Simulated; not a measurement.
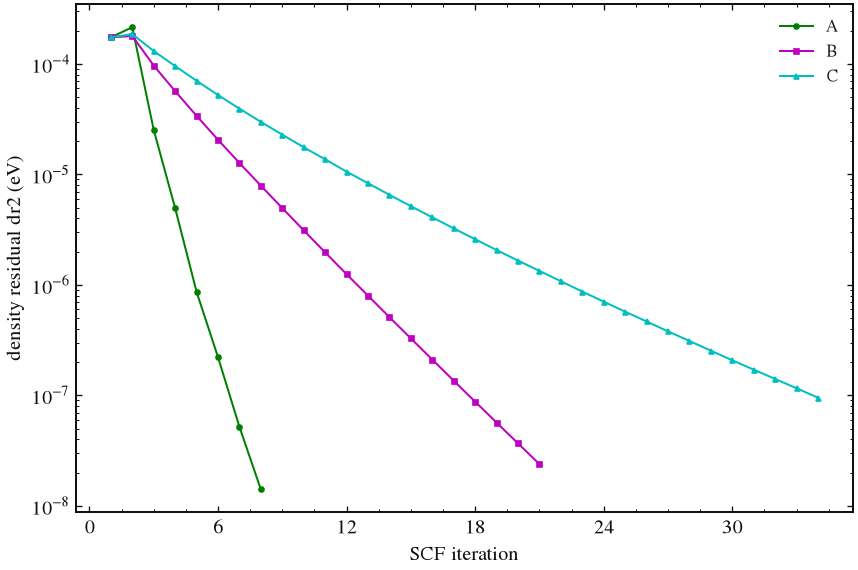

The same cell was run with different SCF settings; each curve is one run.
System: BeF2 (P3_121, 9 atoms in the cell).
Method: DFT, PBE, PAW, plane waves, scalar-relativistic; cutoff 420 eV, 5×5×4 k-mesh, Fermi–Dirac smearing of 0.03 eV.
All start from atomic densities corrected by a trained network.
Iteration limit: 60.

> Which curve belongs to which setting?
1. linear mixing, beta 0.2, no preconditioner
2. linear mixing, beta 0.5, no preconditioner
3. linear mixing, beta 0.2, Kerker

A is 2 (linear mixing, beta 0.5, no preconditioner): it converged in 8 iterations.
B is 1 (linear mixing, beta 0.2, no preconditioner): it converged in 21 iterations.
C is 3 (linear mixing, beta 0.2, Kerker): it converged in 34 iterations.

Run times: 3 timed runs behind this (inputs of 9 atoms) took 2.8 to 6 s of wall time each, on 2 threads of Arm Neoverse V1. The hosts were shared with other jobs. The program was a development build.
